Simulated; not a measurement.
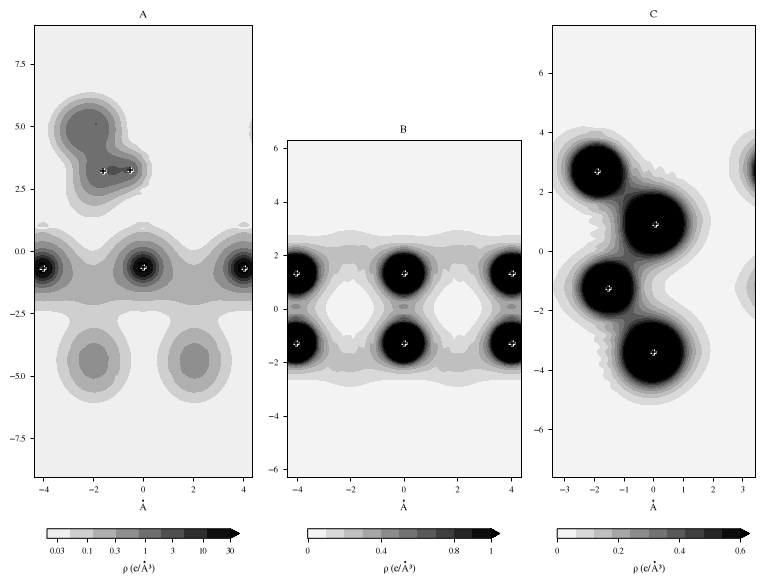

The valence charge density (pseudo) of 3 systems, each on a plane through atoms (crosses mark nuclei in the plane).

Theory: DFT PBE+D3(BJ), scalar-relativistic, plane waves, PAW.

System 1: GaSb (slab), the (100) plane of the calculation cell, a cut from vacuum to vacuum. Not relaxed (largest force component 1.2 eV/Å).

```
CELL_PARAMETERS angstrom
8.66808 0.00000 0.00000
0.00000 6.12926 0.00000
0.00000 0.00000 26.79186
ATOMIC_POSITIONS crystal
Ga 0.25000 0.50000 0.29860
Ga 0.75000 0.50000 0.29860
Sb 0.50000 0.25000 0.29860
Sb 0.00000 0.25000 0.29860
Ga 0.50000 0.00000 0.37948
Ga 0.00000 0.00000 0.37948
Sb 0.75000 0.75000 0.37948
Sb 0.25000 0.75000 0.37948
Ga 0.75017 0.50809 0.46571
Ga 0.24980 0.50828 0.46575
Sb 0.00002 0.25821 0.45996
Sb 0.49994 0.25813 0.45998
Ga 0.00017 0.94239 0.52606
Ga 0.49988 0.93917 0.52548
Sb 0.24955 0.72382 0.55285
Sb 0.75055 0.72414 0.55270
```

System 2: Ge16HCCl3 (slab), the (11̄0) plane of the calculation cell, a cut from vacuum to vacuum. 

```
CELL_PARAMETERS angstrom
8.06015 0.00000 0.00000
-4.03007 6.98029 0.00000
0.00000 0.00000 24.86078
ATOMIC_POSITIONS crystal
Ge 0.66667 0.33333 0.32179
Ge 0.66667 0.83333 0.32179
Ge 0.16667 0.33333 0.32179
Ge 0.16667 0.83333 0.32179
Ge 0.50000 0.50000 0.35488
Ge 0.50000 0.00000 0.35488
Ge 0.00000 0.50000 0.35488
Ge 0.00000 0.00000 0.35488
Ge 0.99055 0.49703 0.45941
Ge 0.99204 0.99800 0.45916
Ge 0.49180 0.49677 0.45932
Ge 0.49230 0.99910 0.45905
Ge 0.82531 0.66487 0.49100
Ge 0.82533 0.16393 0.49100
Ge 0.32534 0.66474 0.48943
Ge 0.32474 0.16401 0.49127
Cl 0.45420 0.99851 0.61755
C 0.63343 0.95818 0.64609
Cl 0.57258 0.86674 0.71239
Cl 0.67820 0.80396 0.60436
H 0.76601 0.09607 0.64784
```

System 3: Ge (slab), the (010) plane of the calculation cell, a cut from vacuum to vacuum. 

```yaml
crystal:
  lattice:
    - [8.06015, 0.00000, 0.00000]
    - [-4.03007, 6.98029, 0.00000]
    - [0.00000, 0.00000, 20.11318]
  atoms:
    - { symbol: Ge, position: [0.66667, 0.33333, 0.39775] }
    - { symbol: Ge, position: [0.66667, 0.83333, 0.39775] }
    - { symbol: Ge, position: [0.16667, 0.33333, 0.39775] }
    - { symbol: Ge, position: [0.16667, 0.83333, 0.39775] }
    - { symbol: Ge, position: [0.50000, 0.50000, 0.43865] }
    - { symbol: Ge, position: [0.50000, 0.00000, 0.43865] }
    - { symbol: Ge, position: [0.00000, 0.50000, 0.43865] }
    - { symbol: Ge, position: [0.00000, 0.00000, 0.43865] }
    - { symbol: Ge, position: [0.00000, 0.50000, 0.56752] }
    - { symbol: Ge, position: [0.00000, 0.00000, 0.56752] }
    - { symbol: Ge, position: [0.50000, 0.50000, 0.56752] }
    - { symbol: Ge, position: [0.50000, 0.00000, 0.56752] }
    - { symbol: Ge, position: [0.83333, 0.66667, 0.60625] }
    - { symbol: Ge, position: [0.83333, 0.16667, 0.60625] }
    - { symbol: Ge, position: [0.33333, 0.66667, 0.60625] }
    - { symbol: Ge, position: [0.33333, 0.16667, 0.60625] }
```

Which map belongs to which system?

Panel A is system 2, Ge16HCCl3: the plane holds Ge, C and H. C–H (1.09 Å): the density is about 2.1 e/Å³ at the midpoint. Panel B is system 3, Ge: the plane holds Ge. Ge–Ge (2.59 Å): ρ at the midpoint is about 0.42 e/Å³. Panel C is system 1, GaSb: the plane holds Sb and Ga. Ga–Sb (2.62 Å): ρ is about 0.43 e/Å³ halfway.

Wall time of the runs: PBE+D3(BJ) single point (16 atoms), 18 s; PBE+D3(BJ) relaxation (2 runs, 16 to 21 atoms), 39 s to 14 min each. They ran on 4 threads of Intel Xeon Platinum 8259CL (Skylake/Cascade Lake) or Intel Xeon Platinum 8375C (Ice Lake). Launch command of the longest: `dft run input.yaml --threads 4 --pin off --max-ram 12288MiB --backend cpu --events-out ev --progress --plain --runs-dir out`. This isn't a like-for-like benchmark. The hosts were shared with other jobs. The program was a development build.
